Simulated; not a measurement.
## Single-point calculation of WO$_{3}$

- system: WO$_{3}$ (P4/nmm, 8 atoms in the cell)
- method: DFT LDA, scalar-relativistic, plane waves, PAW, no spin polarisation

The structure derives from an entry of the Crystallography Open Database. Figures and captions count atoms from 1; the log counts them from 0 in places.

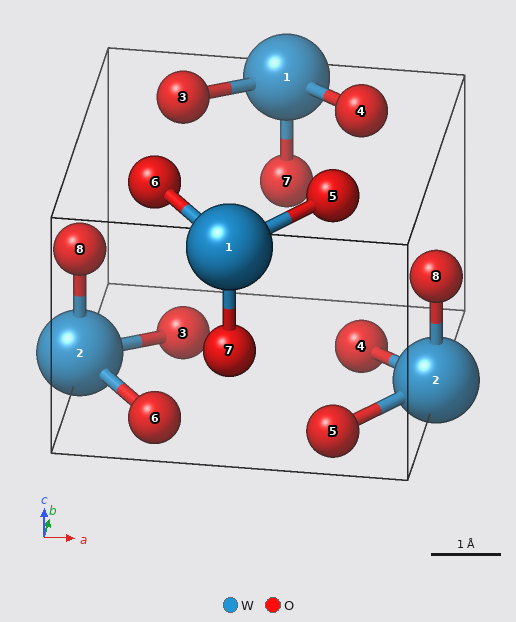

Figure 1. The structure (ball-and-stick view of the cell of the calculation, seen at an oblique angle; atoms are numbered from 1 in the order of the input). Near neighbours in the crystal (not all of them lie inside the picture): W has 6 O at 1.73 to 2.21 Å; O has 2 W at 1.73 to 2.21 Å.

Input file:
```yaml
crystal:
  lattice:
    - [5.3031, 0.0, 0.0]
    - [0.0, 5.3031, 0.0]
    - [0.0, 0.0, 3.9348]
  atoms:
    - { symbol: W, position: [0.5, 0.0, 0.9336] }
    - { symbol: W, position: [0.0, 0.5, 0.0664] }
    - { symbol: O, position: [0.25, 0.75, 0.0] }
    - { symbol: O, position: [0.75, 0.75, 0.0] }
    - { symbol: O, position: [0.75, 0.25, 0.0] }
    - { symbol: O, position: [0.25, 0.25, 0.0] }
    - { symbol: O, position: [0.5, 0.0, 0.494] }
    - { symbol: O, position: [0.0, 0.5, 0.506] }
basis:
  ecutwfc: 420
kpoints:
  mp_grid: { grid: [4, 4, 4] }
hamiltonian:
  xc: lda
scf:
  occupations: { method: gaussian, width: 0.1 }
output:
  forces: true
  stress: true
  eigenvalues: true
```

Hardware: 4 threads of Intel Xeon @ 2.50GHz (Skylake/Cascade Lake), 32 GiB of memory available, shared host.

Run as:
```bash
dft run input.yaml --threads 4 --pin off --max-ram 12288MiB --backend cpu --events-out ev --progress --plain --runs-dir out
```

Log:
```
Engine: dft, x86_64-unknown-linux-gnu
Pseudopotentials: kind: paw
Pseudopotential: W, paw, valence charge 14, recommended cutoff 420 eV (normal), W.paw
Pseudopotential: O, paw, valence charge 6, recommended cutoff 420 eV (normal), O.paw
Functional definition: SPW92
  exchange = slater_x
  correlation = pw_c
Crystal: 8 atoms, lattice volume = 110.658 Å³
Basis set: ecut = 420 eV, 2141 PW (Γ)
Bands: 40, of which v1, the nominal top of the filled ones, is band 32 counted from 1 (31 counted from 0)
Symmetry: 16 space group operations
Space group: P4/nmm (ITA 129), of the structure as read, at distance tolerance 4.8e-5 Å
k-points: 18 of 64
Non-local potential: W, projectors of the file, l = 0: 3, l = 1: 2, l = 2: 2, l = 3: 1
Non-local potential: O, projectors of the file, l = 0: 2, l = 1: 2, l = 2: 1
PAW form: soft (Blöchl's): semilocal exchange-correlation on the pseudo side does not see the compensation charge
PAW frozen core: W, regenerated for the run's functional, and the local potential with it (the file was generated under x = pbe(κ = 0.804, μ = 0.2195149727645171), c = pbe(β = 0.06672455060314922))
PAW frozen core: O, regenerated for the run's functional, and the local potential with it (the file was generated under x = pbe(κ = 0.804, μ = 0.2195149727645171), c = pbe(β = 0.06672455060314922))
PAW one-centre angular grid: W, 590 points (default); XC on 64 Gauss nodes
PAW one-centre angular grid: O, 110 points (default); XC on 64 Gauss nodes
Initial density: superposition of atomic densities (neutral atoms: chi_scale 0, normalization atom), corrected by the library's trained network
Initial wavefunctions: pseudopotential atomic-orbital guess
Functional: x = slater, c = lda
SCF iter   1: F=—  HF=-23593.489504 eV  |F-HF|=—  |Δ(HF+E_count)|=         —  Δρ=1.92e-2  dr2=4.00e-1  ethr=1.77e-3  ⟨swp⟩=5.7  Hψ=2865  notcnv=0  defer=2
preconditioner: auto → Resta (q_TF=auto, 2.490 Å⁻¹)  ε∞=5.7  [insulator: Δε(μ)=0.213 eV  Ē_g=11.299 eV  σ=0.100 eV  W_gap=0.87  n_scr=30 (ndim 8)  ℏωp=24.5 eV  f_vac=0.199  D(μ)=0.40/eV (n_scr^D=0)  ε∞_Penn≈5.7]
SCF iter   2: F=—  HF=-23593.415034 eV  |F-HF|=—  |Δ(HF+E_count)|=   7.45e-2  Δρ=7.41e-3  dr2=4.56e-2  ethr=6.25e-4  ⟨swp⟩=2.0  Hψ=1287  notcnv=0  defer=36
SCF iter   3: F=—  HF=-23593.405396 eV  |F-HF|=—  |Δ(HF+E_count)|=   9.64e-3  Δρ=2.28e-3  dr2=3.63e-3  ethr=7.12e-5  ⟨swp⟩=2.2  Hψ=1001  notcnv=0  defer=18
automatic band count: iteration 3 solves 39 bands in place of 40: the levels show a gap, and the empty bands left out lie too high to hold charge; the band table lists the bands solved (type scf.n_extra_bands for more)
SCF iter   4: F=—  HF=-23593.404559 eV  |F-HF|=—  |Δ(HF+E_count)|=   8.37e-4  Δρ=1.02e-3  dr2=1.07e-3  ethr=5.66e-6  ⟨swp⟩=2.6  Hψ=1276  notcnv=0  defer=18
SCF iter   5: F=—  HF=-23593.404364 eV  |F-HF|=—  |Δ(HF+E_count)|=   1.95e-4  Δρ=2.41e-4  dr2=7.60e-5  ethr=1.67e-6  ⟨swp⟩=2.1  Hψ=1022  notcnv=0  defer=18
SCF iter   6: F=—  HF=-23593.404393 eV  |F-HF|=—  |Δ(HF+E_count)|=   2.90e-5  Δρ=1.19e-4  dr2=2.32e-5  ethr=1.19e-7  ⟨swp⟩=2.7  Hψ=1358  notcnv=0  defer=18
SCF iter   7: F=—  HF=-23593.404394 eV  |F-HF|=—  |Δ(HF+E_count)|=   1.53e-6  Δρ=4.52e-5  dr2=3.23e-6  ethr=3.63e-8  ⟨swp⟩=1.9  Hψ=720  notcnv=0  defer=18
SCF iter   8: F=-23593.404395 eV  HF=-23593.404395 eV  |F-HF|=5.37e-8  |Δ(HF+E_count)|=   1.23e-6  Δρ=6.25e-6  dr2=3.13e-8  ethr=1.56e-10  ⟨swp⟩=7.8  Hψ=3327  notcnv=0
SCF 1 converged in 8 iterations: F = -23593.404395 eV  dr2 = 3.13e-8
  greatest PAW one-centre occupation: 1.000 electrons in one spin orbital (limit 2), on the W atom at site 1 (counted from 0), in its partial waves of l = 0
```

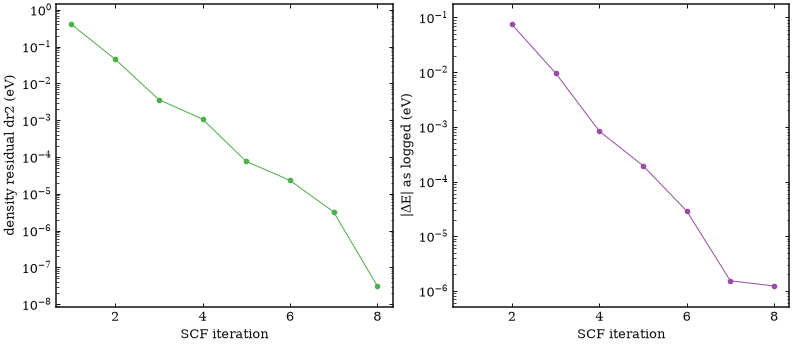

Figure 2. Convergence of the self-consistent field: density residual dr2 and size of the energy change against the SCF iteration. The residual falls at every step.

```
SCF converged after 8 iterations
Free energy (F): -23593.404395 eV
Harris-Foulkes:  -23593.404395 eV  (|F-HF|=5.37e-8)
Internal energy: -23593.404388 eV  (E = F + TS)
E sigma→0 (E₀):  -23593.404392 eV
Entropy (-TS):   -0.000007 eV (-0.001 meV/atom)
Fermi energy:    6.088016 eV
--- Per-component energies (eV) ---
  E_band       = -721.004068
  E_kinetic    = 1935.398197
  E_local      = -5477.028524  (includes V_loc(G=0)·N_el)
  E_nonlocal   = 306.880116
  E_hartree    = 2009.562597
  E_xc         = -957.203695
  E_vxc        = -1026.755805  (∫ρ·V_xc dr)
  E_paw        = -17500.461844  (= ΣΔE_a)
  E_vpaw       = -478.638558  (= ΣTr[D̂ρ^β])
  E_aug_tail   = 0.015078  (compensation charges beyond the density's cutoff)
  E_ewald      = -3911.714148
  E_core_change = 1.147835  (= ΣΔE_core)
  E_smearing   = -0.000007  (= −TS)
  E_closure    = -0.000000  (closes the sum)
  Σ components = -23593.404395   (vs F -23593.404395, Δ=0.00e0)
--- Forces (eV/Å), atoms counted from 1 ---
  atom   1  W      0.00000000     0.00000000     0.66114419
  atom   2  W      0.00000000     0.00000000    -0.66114419
  atom   3  O      0.00000000    -0.00000000     0.00000000
  atom   4  O      0.00000000    -0.00000000     0.00000000
  atom   5  O      0.00000000    -0.00000000    -0.00000000
  atom   6  O      0.00000000    -0.00000000     0.00000000
  atom   7  O      0.00000000     0.00000000    -0.72802896
  atom   8  O      0.00000000     0.00000000     0.72802896
  max |Σ_I F_I| component: 1.06e-28 eV/Å
--- Stress (GPa, compression-positive) ---
       -3.307116       0.000000       0.000000
        0.000000      -3.307116       0.000000
        0.000000       0.000000       0.493061
  P = ⅓ Tr σ = -2.0404 GPa (-20.404 kbar)
--- Band table (eV; the first three rows and the last of 18) ---
  k-point 0: bands = ["-68.8188", "-68.8183", "-33.2257", "-33.2210", "-33.1372", "-33.1372", "-33.0656", "-33.0656", "-12.4607", "-11.7032", "-11.5876", "-11.4882", "-10.3430", "-10.3430", "-1.4084", "-1.1152", "0.0697", "1.6551", "1.6551", "2.5183", "2.8155", "2.8155", "2.8984", "2.8984", "3.2132", "4.1648", "4.1648", "4.2449", "4.5814", "4.6645", "4.6645", "5.8208", "6.3448", "7.3672", "7.3672", "10.7594", "10.8030", "10.8030", "11.2355"]
  k-point 1: bands = ["-68.8187", "-68.8183", "-33.2488", "-33.2437", "-33.1358", "-33.1358", "-33.0645", "-33.0645", "-12.2891", "-11.5791", "-11.1986", "-11.1411", "-10.3329", "-10.3329", "-1.4074", "-1.1175", "0.1135", "0.6632", "0.7026", "0.7026", "1.1010", "2.5115", "2.5115", "3.0457", "3.0457", "3.7406", "4.4594", "4.6465", "4.6465", "4.8330", "4.8330", "5.8251", "6.3519", "8.5945", "8.5945", "11.0511", "11.0511", "11.2320", "11.4365"]
  k-point 2: bands = ["-68.8186", "-68.8182", "-33.2718", "-33.2663", "-33.1345", "-33.1345", "-33.0634", "-33.0634", "-12.1835", "-11.5704", "-10.6587", "-10.5772", "-10.3227", "-10.3227", "-1.4068", "-1.1984", "-0.7695", "-0.7644", "0.1495", "0.1495", "0.1577", "2.1394", "2.1394", "3.0195", "3.0195", "3.4731", "4.3438", "4.6568", "4.6568", "5.4699", "5.4699", "5.8283", "6.3579", "9.7023", "9.7023", "11.2276", "11.4340", "11.4768", "11.4768"]
  k-point 17: bands = ["-68.8184", "-68.8184", "-33.2690", "-33.2690", "-33.1390", "-33.1390", "-33.0592", "-33.0592", "-11.8500", "-11.8500", "-10.6156", "-10.6156", "-10.3681", "-10.3681", "-1.2916", "-1.2916", "-0.8016", "-0.8016", "0.0792", "0.0792", "2.1693", "2.1693", "2.1847", "2.1847", "3.4300", "3.4300", "3.7646", "3.7646", "3.9565", "3.9565", "5.4428", "5.4428", "9.7279", "9.7279", "9.8790", "9.8790", "11.4665", "11.4665", "12.7225"]
```

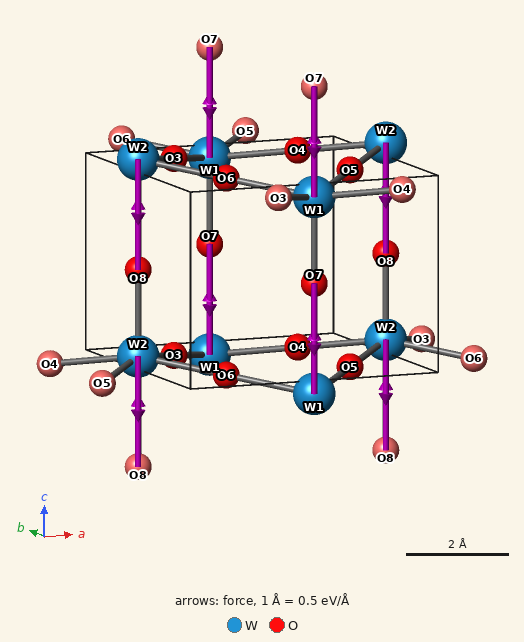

Figure 3. Forces on the atoms as pink arrows (ball-and-stick view of the cell of the calculation, seen slightly off an axis; neighbours outside the cell are drawn fainter; atoms are numbered from 1 in the order of the input). The largest act on O7, O8 (0.73 eV/Å); W1, W2 (0.66 eV/Å). The geometry is not a stationary point of this energy.

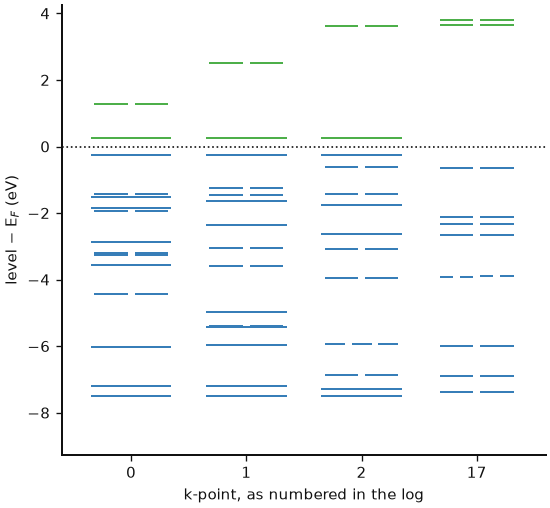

Figure 4. Kohn–Sham levels near the Fermi level (dotted) at the few k-points that the log prints; levels within 0.02 eV of each other stand side by side. Among these points the highest filled and lowest empty levels are 0.52 eV apart, which is the gap on the mesh.

Key numbers:

```json
{"quantity": "outcome", "value": "converged"}
{"quantity": "space group (tolerance 0.01 Å)", "value": "P4/nmm (129)"}
{"quantity": "electrons treated", "value": "64"}
{"quantity": "free energy", "value": "−23593.4044 eV"}
{"quantity": "Fermi energy", "value": "6.088 eV"}
{"quantity": "gap on the k-point mesh", "value": "0.52 eV"}
{"quantity": "pressure", "value": "−2.04 GPa"}
{"quantity": "largest force (length of the vector)", "value": "0.728 eV/Å"}
{"quantity": "wall time", "value": "2.2 s (CPU time 7.3 s)"}
{"quantity": "peak memory", "value": "0.48 GiB"}
```

Notes:

Spin–orbit coupling is left out, which matters for W.
